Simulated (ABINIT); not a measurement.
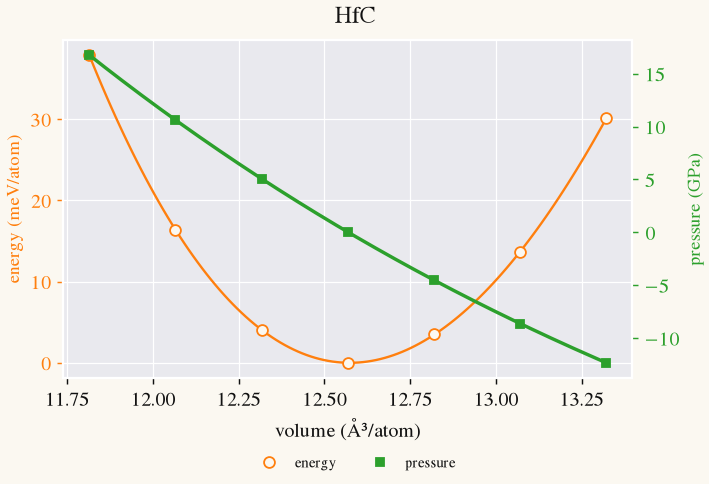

The figure shows the energy and pressure against volume for HfC, space group Fm-3m (No. 225).

Cell as given: a = 3.288 Å, b = 3.288 Å, c = 3.288 Å, α = 60.00°, β = 60.00°, γ = 60.00°; 2 atoms.

Method: plane-wave DFT, no spin polarisation; energies at scaled volumes of the given cell, shape and fractions fixed, counted from the fit's minimum, third-order Birch-Murnaghan fit (ABINIT 10.8.3). Level: PBE.

- k mesh: 10×10×10
- occupations: Fermi–Dirac
- smearing width: 0.05 eV
- potentials: JTH PAW PBE v2.0
- wave cutoff: 707.5 eV
- program settings: ecut fine grid 1306.15 eV

Give the values behind the plot as a table.

```
volume (Å³/atom)  energy (meV/atom)  pressure (GPa)
           11.81              37.87           16.77
           12.07              16.36           10.63
           12.32               4.05            5.07
           12.57              -0.01            0.03
           12.82               3.52           -4.52
           13.07              13.68           -8.63
           13.32              30.19          -12.34
```

Limits of the calculation: pressures at fixed basis lie under the slope of the energies.

The PBE equation of state behind this (2 atoms in its input) took 68 s of wall time on one thread of Intel Xeon 6975P-C (Granite Rapids). Launch command: `abinit run.abi > log 2>&1`. The host was shared with other jobs.
